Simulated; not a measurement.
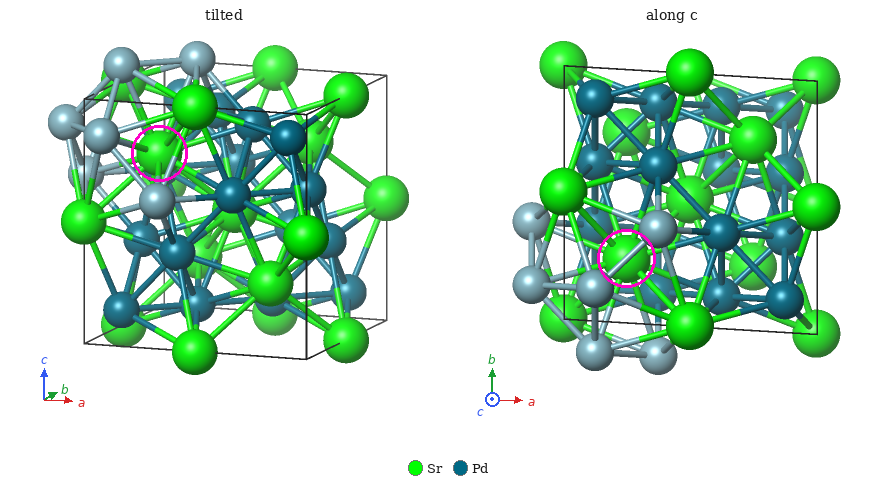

The image is a ball-and-stick drawing of a crystal, viewed slightly off an axis and along the c axis. Thin lines show the drawn cell (a repeat of the simulation cell), with boundary atoms drawn in all their periodic places. The neighbours of the ringed atom that lie outside the box are added in fainter colours.

Size of the cell: a = 7.662 Å, b = 7.662 Å, c = 7.890 Å, α = 89.91°, β = 89.91°, γ = 93.47°.

Bonds shown: Pd–Pd up to 3.01 Å, Pd–Sr up to 3.55 Å, Sr–Sr up to 3.57 Å (cut-off distances).

The composition is SrPd₂.

**Describe the bonded network.**

The bonds build a three-dimensional framework.

**Describe the circled atom and its bonds.**

It is a strontium atom, bonded to twelve Pd and four Sr (about 3.1 to 3.3 Å to Pd, 3.3 to 3.4 Å to Sr).

**What pseudo-symmetry does the cell have?**

Strictly the space group is C2/m (No. 12, within 0.01 Å). It is a distorted form of a face-centred cubic structure, space group Fd-3m (No. 227) within 0.45 Å: cubic Laves phase (C15, MgCu₂ type).

Starting structure: a structure based on an entry of the Crystallography Open Database. It was relaxed with the program, DFT PBEsol, scalar-relativistic, plane waves, PAW under a constraint or pressure on the cell, so some stress remains.

Time and hardware: the PBEsol cell relaxation behind this (6 atoms in its input) took 4.3 min of wall time on one thread of Arm Neoverse V1, with a peak memory of 0.85 GiB. The command was `dft run input.yaml --threads 1 --pin off --max-ram 2560MiB --backend cpu --events-out ev --progress --plain --runs-dir out`. The host was shared, so the time is rough. The program was a development build.
